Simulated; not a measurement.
# YRh₃B: band-structure calculation

YRh₃B (Pm-3m, 5 atoms in the cell), computed with DFT PBEsol, scalar-relativistic, plane waves, PAW, no spin polarisation.

The structure derives from an entry of the Crystallography Open Database.

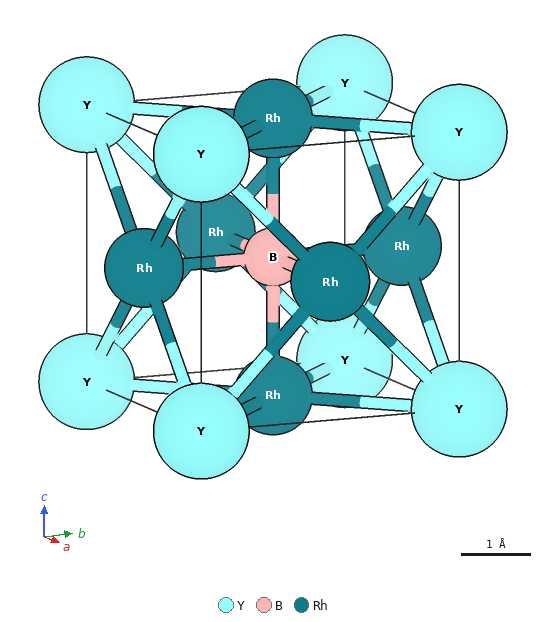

The structure (ball-and-stick view of the cell of the calculation, seen slightly off an axis). An atom can appear more than once, as a periodic image.

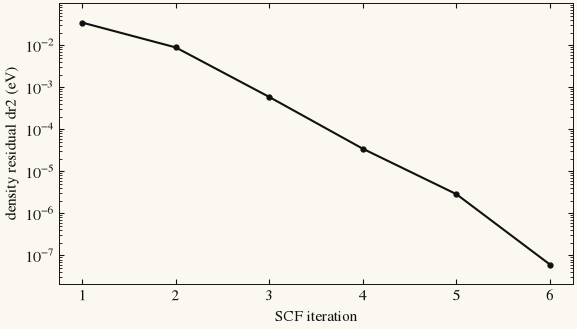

Convergence of the self-consistent field: density residual dr2 against the SCF iteration. The residual falls at every step.

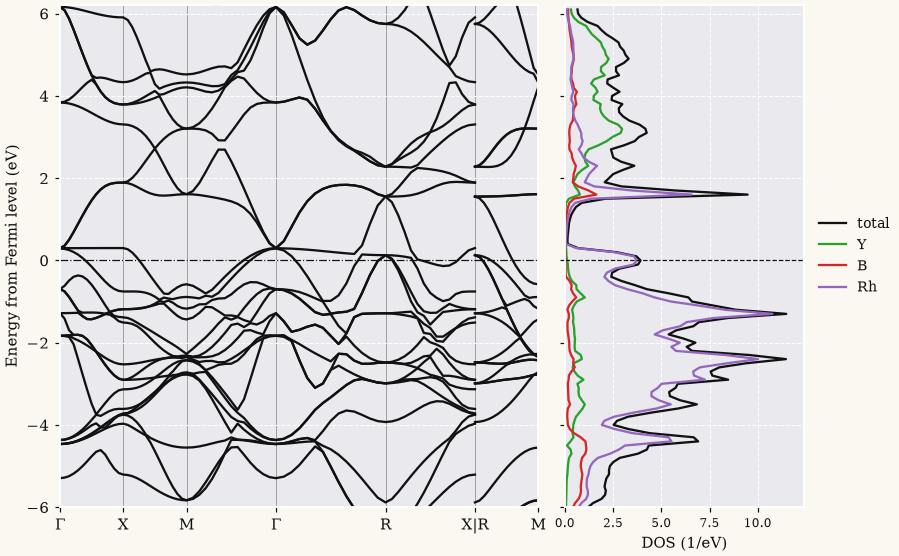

Band structure along Γ–X–M–Γ–R–X|R–M and density of states (projected on Löwdin-orthogonalised atomic shells), with energies from the Fermi level. Bands cross the Fermi level: a metal at this level of theory.

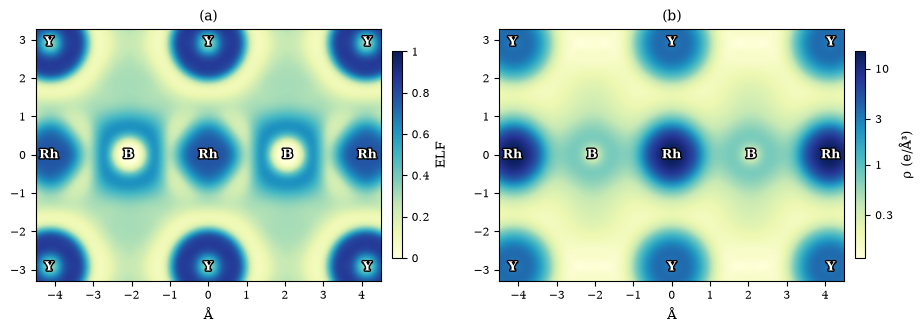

(a) ELF; (b) valence pseudo-density on the (101) plane of the conventional cell. The section cuts through Y, B and Rh sites. B–Rh (2.07 Å): ρ at the midpoint is about 0.78 e/Å³, with its minimum of 0.66 e/Å³ about 0.8 Å from B; the ELF peaks at about 0.60 in the valence shell of B, 0.7 Å from its nucleus, and drops to about 0.30 between the two atoms. Y–Rh (2.93 Å): ρ at the midpoint is about 0.22 e/Å³; the ELF is about 0.20 at the midpoint (no shared electron pair). Away from the nuclei the density in this plane falls to 0.11 e/Å³ at its lowest. The strong features right at Y and Rh lie inside the PAW spheres (semicore, d or f shells) and say nothing about bonding. In a PAW calculation such maps are meaningful between the atoms, not at the nuclei.

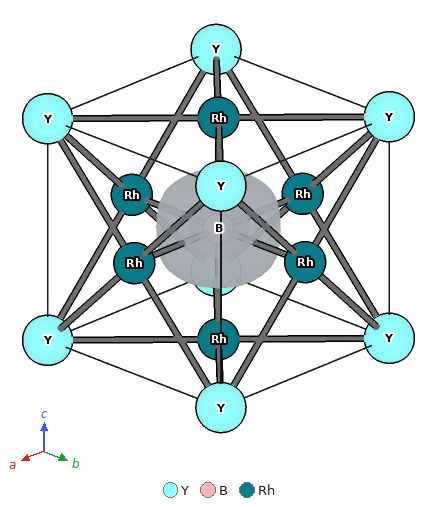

Isosurface of the electron localisation function at 0.45 (grey), seen at an oblique angle. Only the valence region is drawn (cores and ρ < 0.01 e/Å³ removed). Sticks mark near contacts. The outline is the cell set on symmetry axes. Profiles from the grid: B–Rh (2.07 Å): the ELF peaks at about 0.60 in the valence shell of B, 0.7 Å from its nucleus, and drops to about 0.30 between the two atoms. Y–Rh (2.93 Å): the ELF is about 0.20 at the midpoint; no localised pair between them.

These pictures come from the run below.

## The input
```yaml
crystal:
  lattice:
    - [4.1496642297, 0.0, 0.0]
    - [0.0, 4.1496642297, 0.0]
    - [0.0, 0.0, 4.1496642297]
  atoms:
    - { symbol: "Y", position: [0.0, 0.0, 0.0] }
    - { symbol: B, position: [0.5, 0.5, 0.5] }
    - { symbol: Rh, position: [0.0, 0.5, 0.5] }
    - { symbol: Rh, position: [0.5, 0.0, 0.5] }
    - { symbol: Rh, position: [0.5, 0.5, 0.0] }
basis:
  ecutwfc: 420
kpoints:
  mp_grid: { grid: [8, 8, 8] }
  band_path:
    path:
      - [[0.0, 0.0, 0.0], [0.0, 0.5, 0.0], [0.5, 0.5, 0.0], [0.0, 0.0, 0.0], [0.5, 0.5, 0.5], [0.0, 0.5, 0.0]]
      - [[0.5, 0.5, 0.5], [0.5, 0.5, 0.0]]
    npoints: 14
hamiltonian:
  xc: pbesol
scf:
  occupations: { method: gaussian, width: 0.1 }
  n_extra_bands: 12
output:
  forces: true
  stress: true
  eigenvalues: true
  populations: true
  dos: { projected: true, de: 0.02, nscf_kmesh: { grid: [12, 12, 12] } }
  bader: true
  write_density: true
  write_potential: true
  elf: true
  volumetric_format: npy
```

Command:
```bash
dft run input.yaml --threads 1 --pin off --max-ram 2560MiB --backend cpu --events-out ev --progress --plain --runs-dir out
```

## Output
```
scf.n_extra_bands = 12 over 33 filled bands (N_el = 65.0): the run solves 45 bands
Engine: dft, aarch64-unknown-linux-gnu
Pseudopotentials: kind: paw
Pseudopotential: Y, paw, valence charge 11, recommended cutoff 420 eV (normal), Y.paw
Pseudopotential: B, paw, valence charge 3, recommended cutoff 420 eV (normal), B.paw
Pseudopotential: Rh, paw, valence charge 17, recommended cutoff 420 eV (normal), Rh.paw
Functional definition: PBEsol
  exchange = pbesol_x
  correlation = pbesol_c
Crystal: 5 atoms, lattice volume = 71.456 Å³
Basis set: ecut = 420 eV, 1365 PW (Γ), exchange–correlation on 60×60×60 points (8 copies of the dense FFT grid, shifted against one another)
Bands: 45, of which v1, the nominal top of the filled ones, is band 33 counted from 1 (32 counted from 0)
Symmetry: 48 space group operations
Space group: Pm-3m (ITA 221), of the structure as read, at distance tolerance 4.1e-5 Å
k-points: 35 of 512
Non-local potential: Y, projectors of the file, l = 0: 3, l = 1: 2, l = 2: 2, l = 3: 1
Non-local potential: B, projectors of the file, l = 0: 2, l = 1: 2, l = 2: 1
Non-local potential: Rh, projectors of the file, l = 0: 3, l = 1: 2, l = 2: 2, l = 3: 1
PAW form: soft (Blöchl's): semilocal exchange-correlation on the pseudo side does not see the compensation charge
PAW frozen core: Y, regenerated for the run's functional, and the local potential with it (the file was generated under x = pbe(κ = 0.804, μ = 0.2195149727645171), c = pbe(β = 0.06672455060314922))
PAW frozen core: B, regenerated for the run's functional, and the local potential with it (the file was generated under x = pbe(κ = 0.804, μ = 0.2195149727645171), c = pbe(β = 0.06672455060314922))
PAW frozen core: Rh, regenerated for the run's functional, and the local potential with it (the file was generated under x = pbe(κ = 0.804, μ = 0.2195149727645171), c = pbe(β = 0.06672455060314922))
PAW one-centre angular grid: Y, 590 points (default); XC on 64 Gauss nodes
PAW one-centre angular grid: B, 110 points (default); XC on 64 Gauss nodes
PAW one-centre angular grid: Rh, 590 points (default); XC on 64 Gauss nodes
Initial density: superposition of atomic densities (neutral atoms: chi_scale 0, normalization atom), corrected by the library's trained network
Initial wavefunctions: pseudopotential atomic-orbital guess
Functional: x = pbesol(κ = 0.804, μ = 0.12345679012345678), c = pbesol(β = 0.046)
SCF iter   1: F=—  HF=-22967.890194 eV  |F-HF|=—  |Δ(HF+E_count)|=         —  Δρ=6.79e-3  dr2=3.45e-2  ethr=1.77e-3  ⟨swp⟩=5.7  Hψ=5794  notcnv=0  defer=41
preconditioner: auto → Kerker (q_TF=auto, 2.686 Å⁻¹)  [metal: Δε(μ)=0.018 eV  Ē_g=11.378 eV  σ=0.100 eV  W_gap=0.10  n_scr=26 (ndim 8)  ℏωp=27.4 eV  f_vac=0.000  D(μ)=3.96/eV (n_scr^D=32)]
SCF iter   2: F=—  HF=-22967.886862 eV  |F-HF|=—  |Δ(HF+E_count)|=   3.33e-3  Δρ=3.24e-3  dr2=8.86e-3  ethr=5.30e-5  ⟨swp⟩=1.4  Hψ=1928  notcnv=0  defer=48
SCF iter   3: F=—  HF=-22967.885259 eV  |F-HF|=—  |Δ(HF+E_count)|=   1.60e-3  Δρ=6.57e-4  dr2=5.87e-4  ethr=1.36e-5  ⟨swp⟩=2.1  Hψ=1806  notcnv=0  defer=48
SCF iter   4: F=—  HF=-22967.885123 eV  |F-HF|=—  |Δ(HF+E_count)|=   1.35e-4  Δρ=1.52e-4  dr2=3.45e-5  ethr=9.03e-7  ⟨swp⟩=2.1  Hψ=1826  notcnv=0  defer=48
SCF iter   5: F=—  HF=-22967.885150 eV  |F-HF|=—  |Δ(HF+E_count)|=   2.62e-5  Δρ=5.08e-5  dr2=2.87e-6  ethr=5.31e-8  ⟨swp⟩=2.0  Hψ=1802  notcnv=0  defer=48
SCF iter   6: F=-22967.885149 eV  HF=-22967.885149 eV  |F-HF|=3.15e-8  |Δ(HF+E_count)|=   8.50e-7  Δρ=1.11e-5  dr2=6.09e-8  ethr=1.54e-10  ⟨swp⟩=11.2  Hψ=10435  notcnv=0
SCF 1 converged in 6 iterations: F = -22967.885149 eV  dr2 = 6.09e-8
  greatest PAW one-centre occupation: 1.000 electrons in one spin orbital (limit 2), on the Rh atom at site 4 (counted from 0), in its partial waves of l = 0
NSCF: frozen V_eff on 86 k-points
NSCF: frozen V_eff on 84 k-points
SCF converged after 6 iterations
Free energy (F): -22967.885149 eV
Harris-Foulkes:  -22967.885149 eV  (|F-HF|=3.15e-8)
Internal energy: -22967.865490 eV  (E = F + TS)
E sigma→0 (E₀):  -22967.875320 eV
Entropy (-TS):   -0.019658 eV (-3.932 meV/atom)
Fermi energy:    17.779287 eV
--- Per-component energies (eV) ---
  E_band       = -453.553068
  E_kinetic    = 2082.905950
  E_local      = -6195.038182  (includes V_loc(G=0)·N_el)
  E_nonlocal   = 1135.481600
  E_hartree    = 2237.243011
  E_xc         = -869.244605
  E_vxc        = -1075.059408  (∫ρ·V_xc dr)
  E_paw        = -13422.845171  (= ΣΔE_a)
  E_vpaw       = -876.321079  (= ΣTr[D̂ρ^β])
  E_aug_tail   = 0.002528  (compensation charges beyond the density's cutoff)
  E_ewald      = -7937.362703
  E_core_change = 0.992083  (= ΣΔE_core)
  E_smearing   = -0.019658  (= −TS)
  E_closure    = -0.000000  (closes the sum)
  Σ components = -22967.885149   (vs F -22967.885149, Δ=0.00e0)
--- Forces (eV/Å), atoms counted from 1 ---
  atom   1  Y     -0.00000000     0.00000000    -0.00000000
  atom   2  B      0.00000000     0.00000000     0.00000000
  atom   3  Rh     0.00000000     0.00000000     0.00000000
  atom   4  Rh    -0.00000000    -0.00000000     0.00000000
  atom   5  Rh     0.00000000     0.00000000    -0.00000000
  max |Σ_I F_I| component: 7.99e-29 eV/Å
--- Stress (GPa, compression-positive) ---
       -0.019452       0.000000       0.000000
        0.000000      -0.019452      -0.000000
        0.000000      -0.000000      -0.019452
  P = ⅓ Tr σ = -0.0195 GPa (-0.195 kbar)
--- Band table (eV; the first three rows and the last of 35) ---
  k-point 0: bands = ["-60.3321", "-60.2938", "-60.2938", "-28.5974", "-28.5974", "-28.5974", "-28.0964", "-28.0964", "-28.0964", "-28.0883", "-28.0883", "-28.0883", "-23.5773", "-3.6637", "-3.6637", "-3.6637", "7.5783", "12.4856", "13.3149", "13.3149", "13.3149", "13.4125", "13.4125", "15.9474", "15.9474", "15.9474", "16.4965", "16.4965", "17.0807", "17.0807", "17.0807", "18.0691", "18.0774", "18.0774", "18.0774", "21.6176", "21.6176", "23.9416", "23.9416", "23.9416", "25.5256", "25.5256", "25.5256", "26.4295", "28.0739"]
  k-point 1: bands = ["-60.3308", "-60.2951", "-60.2938", "-28.5956", "-28.5956", "-28.5939", "-28.1010", "-28.0971", "-28.0971", "-28.0894", "-28.0894", "-28.0886", "-23.5754", "-3.6831", "-3.6660", "-3.6660", "7.7039", "12.6334", "13.3706", "13.3802", "13.3802", "13.5158", "13.5417", "15.5636", "15.8618", "15.9709", "15.9709", "16.5037", "16.6379", "16.6379", "17.4057", "17.9538", "18.0777", "18.5678", "18.5678", "21.5474", "21.8286", "23.2461", "23.2461", "23.8988", "25.2286", "25.9938", "25.9938", "26.5644", "26.9994"]
  k-point 2: bands = ["-60.3272", "-60.2988", "-60.2938", "-28.5914", "-28.5914", "-28.5852", "-28.1124", "-28.0997", "-28.0997", "-28.0912", "-28.0912", "-28.0895", "-23.5707", "-3.7293", "-3.6716", "-3.6716", "8.0491", "13.0166", "13.5224", "13.5678", "13.5678", "13.7714", "13.9012", "14.2932", "15.6386", "15.7218", "15.7218", "16.3491", "16.3491", "16.5121", "17.1876", "17.6259", "18.0784", "19.2391", "19.2391", "21.3652", "22.1727", "22.2789", "22.2789", "23.8039", "24.9640", "25.8956", "26.3650", "26.3650", "26.4822"]
  k-point 34: bands = ["-60.3066", "-60.3066", "-60.3066", "-28.7706", "-28.4706", "-28.4706", "-28.1970", "-28.1970", "-28.1970", "-28.0165", "-28.0165", "-28.0165", "-23.5674", "-3.7278", "-3.7278", "-3.7278", "11.1886", "11.1886", "11.1886", "11.8967", "13.8504", "14.7911", "14.7911", "14.7911", "15.2972", "15.2972", "15.2972", "16.4937", "16.4937", "17.9061", "17.9061", "17.9061", "19.3308", "19.3308", "19.3308", "20.0575", "20.0575", "20.0575", "23.5286", "23.5286", "25.6936", "25.6936", "25.6936", "27.6617", "28.8675"]
--- Löwdin populations: 5 sites ---
  site symbol       q [e]
     0      Y     10.7288
     1      B      3.6904
     2     Rh     16.7725
     3     Rh     16.7725
     4     Rh     16.7725
  spilling = 0.004050 (of n_electrons = 65.000000)
--- Bader charges: 5 sites ---
  site symbol  charge [e]  shift [e]
     0      Y      1.6423     0.0000
     1      B     -0.0076     0.0117
     2     Rh     -0.5449     0.0039
     3     Rh     -0.5449     0.0039
     4     Rh     -0.5449     0.0039
  estimated error of the sums over rays = 2.9e-4 e
```

## File bader_charges.tsv
```
# site	symbol	x_ang	y_ang	z_ang	partial_charge_e	electrons	volume_ang3	relative_density_drop	shared_charge_e	partial_wave_shift_e
# quadrature_error_electrons = 2.9e-4
0	Y	0.0000	0.0000	0.0000	1.64231	37.35769	13.43	-	1.64231	0.00000
1	B	2.0748	2.0748	2.0748	-0.00756	5.00756	6.21	-	-0.00756	0.01168
2	Rh	0.0000	2.0748	2.0748	-0.54491	45.54491	17.27	-	-0.54491	0.00389
3	Rh	2.0748	0.0000	2.0748	-0.54492	45.54492	17.27	-	-0.54492	0.00389
4	Rh	2.0748	2.0748	0.0000	-0.54492	45.54492	17.27	-	-0.54492	0.00389
```

## File populations.tsv
```
# site	symbol	l	j	q
# orbitals = lowdin
# n_electrons = 65.000000
# spilling = 0.004050
0	Y	0_4S	-	1.956864
0	Y	0_5S	-	0.686458
0	Y	1_4P	-	5.976370
0	Y	2_4D	-	2.109157
1	B	0_2S	-	1.069619
1	B	1_2P	-	2.620810
2	Rh	0_4S	-	1.975261
2	Rh	0_5S	-	0.559769
2	Rh	1_4P	-	5.974930
2	Rh	2_4D	-	8.262528
3	Rh	0_4S	-	1.975261
3	Rh	0_5S	-	0.559769
3	Rh	1_4P	-	5.974930
3	Rh	2_4D	-	8.262528
4	Rh	0_4S	-	1.975261
4	Rh	0_5S	-	0.559769
4	Rh	1_4P	-	5.974930
4	Rh	2_4D	-	8.262528
```

## Key numbers

- outcome: converged
- space group (tolerance 0.01 Å): Pm-3m (221)
- electrons treated: 65
- free energy: −22967.8851 eV
- Fermi energy: 17.779 eV
- gap on the k-point mesh: none (metallic)
- pressure: −0.02 GPa
- largest force (length of the vector): under 0.001 eV/Å
- hardware: 1 thread of Arm Neoverse V1, 24 GiB of memory available, shared host
- wall time: 54 s
- peak memory: 0.44 GiB
